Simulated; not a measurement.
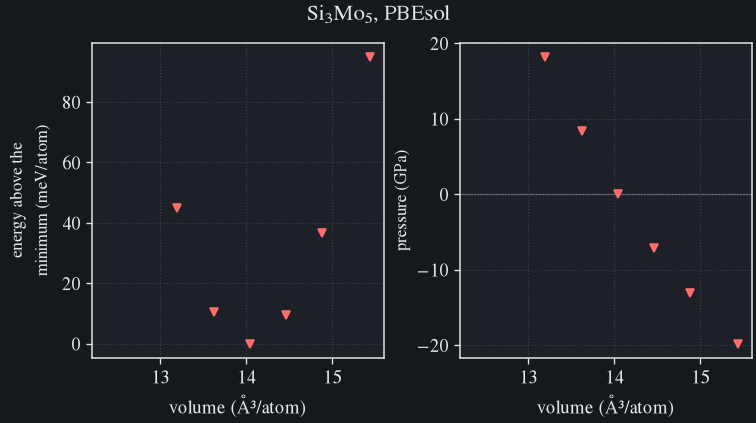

The plot gives the computed energy above the minimum and pressure against volume for Si₃Mo₅, space group I4/mcm (No. 140).

Cell as given: a = 7.215 Å, b = 7.215 Å, c = 7.215 Å, α = 96.54°, β = 96.54°, γ = 140.54°; 16 atoms.

Computed with an electronic-structure code: third-order Birch-Murnaghan fit to density functional energies at scaled volumes of the given relaxed cell, shape and atoms relaxed at each volume (as far as symmetry leaves them free); energies count from the fitted minimum; plane waves with PAW datasets, Γ-centred k mesh. Level: PBEsol, no spin polarisation.

| setting | value |
| --- | --- |
| wave cutoff | 420 eV |
| k mesh | 8×8×8 |
| occupations | Gaussian |
| smearing width | 0.1 eV |

The points at volume 12.355 Å³/atom and 12.777 Å³/atom are left out of the plot. What values does the calculation give there?

```tsv
volume (Å³/atom)	energy above the minimum (meV/atom)	pressure (GPa)
12.355	202.4	43.12
12.777	107.3	29.63
```

Cost: 8 of the runs behind this (inputs of 16 atoms) took 2.1 to 3.3 min of wall time each (median 2.3 min), on 4 threads of Intel Xeon Platinum 8259CL (Skylake/Cascade Lake). The hosts were shared with other jobs. The program was a development build.
